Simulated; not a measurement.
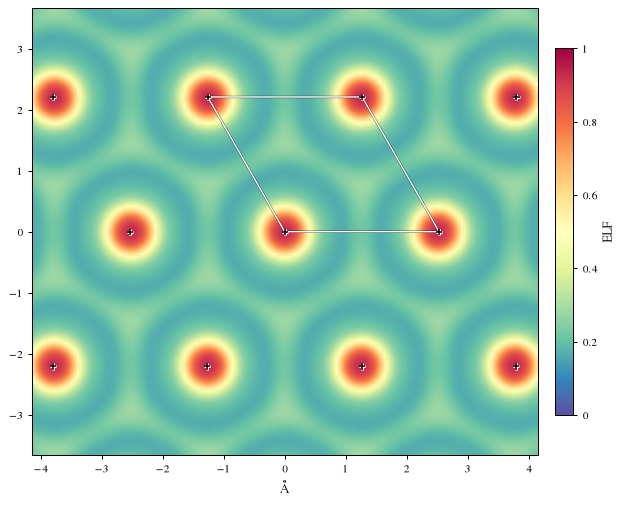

The electron localisation function on a plane through atoms (crosses mark nuclei in the plane).

Level of theory: Kohn-Sham DFT of a periodic cell, PBE, built-in PAW.

Candidates:
A. Cu, a = 2.53 Å, b = 2.54 Å, c = 2.56 Å, α = 90.19°, β = 119.27°, γ = 119.74°. Space group P-1; changed on purpose from its base cell (cell strained at random at fixed volume).
B. LaS, a = 5.85 Å, b = 5.85 Å, c = 4.14 Å, α = 90.00°, β = 135.00°, γ = 90.00°. Space group P1; changed on purpose from its base cell (atoms moved at random by about 0.05 A); not relaxed (largest force 0.5 eV/Å).
C. NiO2, a = 2.86 Å, b = 2.86 Å, c = 21.33 Å, α = 90.00°, β = 90.00°, γ = 120.00°. Space group R-3m; a structure from a database of computed crystals, not necessarily the ambient phase; not relaxed (largest force 0.7 eV/Å); computed pressure about −6 GPa in this cell; the program warned that a starting moment wasn't kept; spin-polarised, but the moments vanished.

**Which candidate gave the map?**

Candidate A: Cu on the (001) plane of the conventional cell, which holds Cu. Cu–Cu (2.53 Å): the ELF is about 0.20 at the midpoint; no shared electron pair shows on this line. Cu–Cu (2.55 Å): the ELF is about 0.20 at the midpoint; no shared electron pair shows on this line.

Run times: 3 timed runs behind this (PBE single point) took 11 to 24 s of wall time each, on one thread of Intel Xeon at 2.3 GHz. Launch command: `dft run input.yaml --threads 1 --pin off --max-ram 3584MiB --backend cpu --events-out ev --progress --plain --runs-dir out`. The hosts were shared, so the times are rough. The program was a development build.
